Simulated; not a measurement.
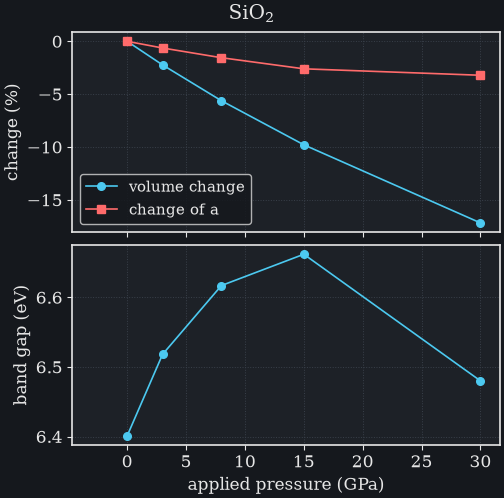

The figure shows the volume change, band gap and change of a against applied pressure for SiO₂, space group Fddd (No. 70).

Starting cell:
```
CELL_PARAMETERS angstrom
0.00000 4.71680 7.36560
2.35720 0.00000 7.36560
2.35720 4.71680 0.00000
ATOMIC_POSITIONS crystal
Si 0.56320 0.56320 0.93680
Si 0.31320 0.31320 0.68680
Si 0.68680 0.68680 0.31320
Si 0.93680 0.93680 0.56320
O 0.62500 0.12500 0.62500
O 0.62500 0.62500 0.12500
O 0.62500 0.62500 0.62500
O 0.12500 0.62500 0.62500
O 0.18620 0.81380 0.18620
O 0.81380 0.18620 0.81380
O 0.43620 0.06380 0.43620
O 0.06380 0.43620 0.06380
```

Computed with an electronic-structure code: volume, enthalpy and cell of a crystal along a series of hydrostatic pressures at zero temperature, keeping its symmetry; changes are against the given cell; the k mesh follows the cell and the gap; plane waves with PAW datasets, Γ-centred k mesh. Level: r2SCAN, no spin polarisation.

wave cutoff 500 eV; occupations Gaussian; k mesh at zero pressure 6×6×6; smearing width at zero pressure 0.02 eV.

The point at applied pressure −3 GPa is left out of the plot. What does the calculation give there?

```
applied pressure (GPa)  volume change (%)  band gap (eV)  change of a (%)
                    -3               2.43          6.260             0.70
```

Cost: 6 timed runs behind this (inputs of 12 atoms) took 2.5 to 3.1 min of wall time each (median 2.9 min), on 2 threads of AMD EPYC 7R43 (Zen 3) or Arm Neoverse V1. Among them: r2SCAN cell relaxation, 2.5 min. Launch command: `dft run input.yaml --threads 2 --pin off --max-ram 5120MiB --backend cpu --events-out ev --progress --plain --runs-dir out`. The hosts were shared with other jobs. The program was a development build.
